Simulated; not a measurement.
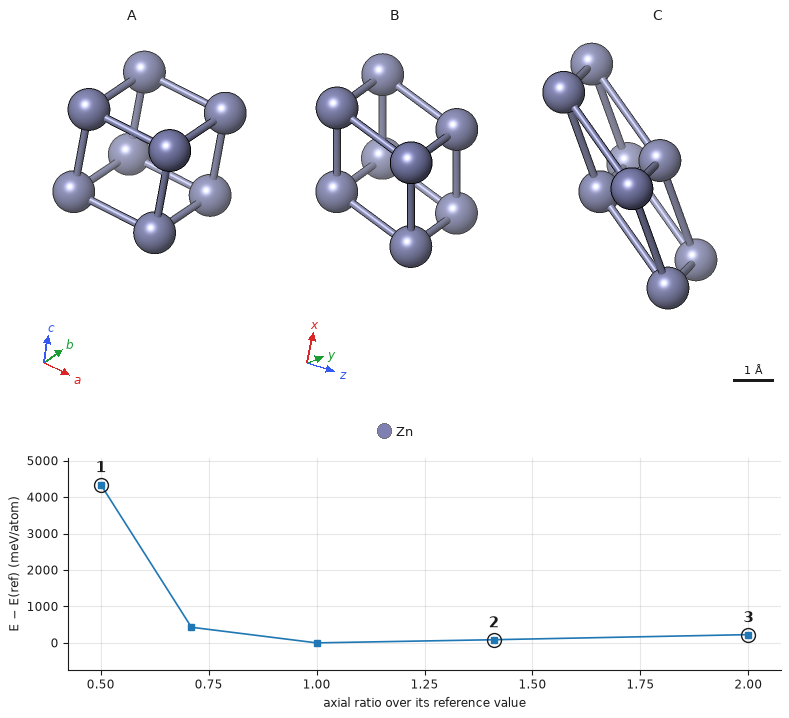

Crystalline Zn (Im-3m): the ratio of the cell's length along [111] to its lengths across, counted as 1 for the reference, is changed at fixed volume (a trigonal path), with the atoms kept at their fractional coordinates. x, y and z are the Cartesian axes of the input. The frames are shuffled; the numbered points of the plot belong to them. Style: ball-and-stick. Shown: the cell of the calculation, slightly off an axis.

The calculation used DFT PBE, scalar-relativistic, plane waves, PAW. Set-up: plane-wave cutoff 420 eV; k-point mesh 24 × 24 × 24; occupations gaussian; smearing width 0.15 eV; no spin polarisation. Energies (free energies at the smearing named) are counted from the cell as listed in its source, which wasn't relaxed.

> Which frame belongs to which numbered point?

Point 1 is frame C (the relative ratio 0.50, 4345 meV/atom); 2 is frame B (the relative ratio 1.41, 87 meV/atom); 3 is frame A (the relative ratio 2.00, 226 meV/atom). Of the computed points the lowest is at the relative ratio 1.00, 0 meV/atom. At the ends of the scan the energy is 4345 meV/atom (0.50) and 226 meV/atom (2.00). The distortion takes the space group from Im-3m to R-3m, except for Pm-3m at 2.00. At the relative ratio 2.00 the cell of the drawing goes a 2.718 → 2.491 Å, b 2.718 → 2.491 Å, c 2.718 → 2.491 Å, α 109.5° → 90.0°, β 109.5° → 90.0°, γ 109.5° → 90.0°.

Cost: 5 of the runs behind this (PBE single point) needed 3.8 to 16 s of wall time each (median 14 s), on one thread (processor not recorded). The program was a development build.
